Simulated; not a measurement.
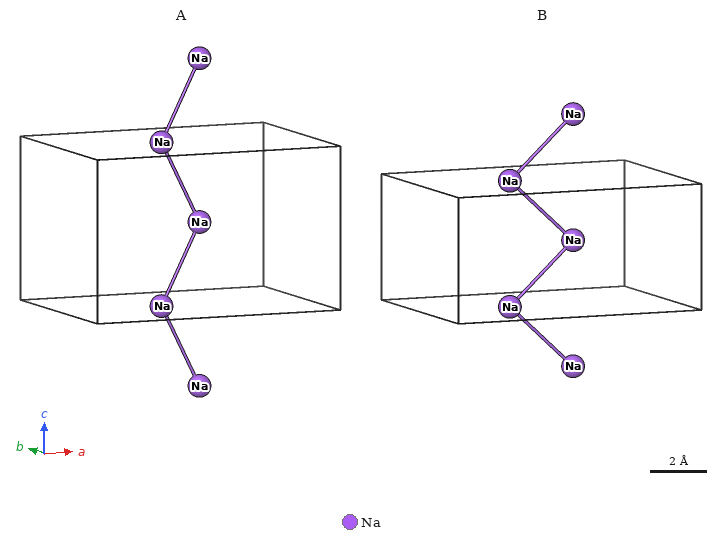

Two geometries of a wire of composition Na, drawn at one scale. One is the start of a relaxation, the other its converged end. The picture is a ball-and-stick view of the cell of the calculation, with the vacuum cut short, seen slightly off an axis.

Computed with DFT r2SCAN, scalar-relativistic, plane waves, PAW. Set-up: plane-wave cutoff 500 eV; k-point mesh 1 × 1 × 11; occupations gaussian; smearing width 0.05 eV; collinear spin; cell relaxed at fixed a, b, alpha, beta, gamma; force threshold 0.01 eV/Å; at most 45 steps.

**Which of the two is the end point?**

Structure B is the relaxed one. Case: zigzag chain of atoms. Over 7 accepted moves (8 points after the start) the energy falls by 0.124 eV per cell of the calculation. The largest force component goes from 0.11 to 0.00063 eV/Å. At 1 point the geometry stayed and the basis and grid were re-selected for the new cell (energy shift of 0.5 meV per cell of the calculation at most each time). The largest moves relative to the structure's centre, 0.49 Å, are those of Na atoms. Along the periodic axis the drawn cell goes c 5.922 → 4.559 Å (−23.0 %). Among the contacts that change: Na–Na 3.311 → 3.355 Å. Among the angles between lasting bonds that change: Na–Na–Na 126.9° → 85.6°. The program noted that the starting moments weren't kept.

Limits of the set-up: the k-point mesh may be coarse for a cell with partly filled bands.

The r2SCAN cell relaxation behind this (2 atoms in its input) took 4.1 min of wall time on 2 threads of Arm Neoverse V2, with a peak memory of 1.7 GiB. Command: `dft run input.yaml --threads 2 --pin off --max-ram 5120MiB --backend cpu --events-out ev --progress --plain --runs-dir out`. The host was shared, so the time is rough. The program was a development build.
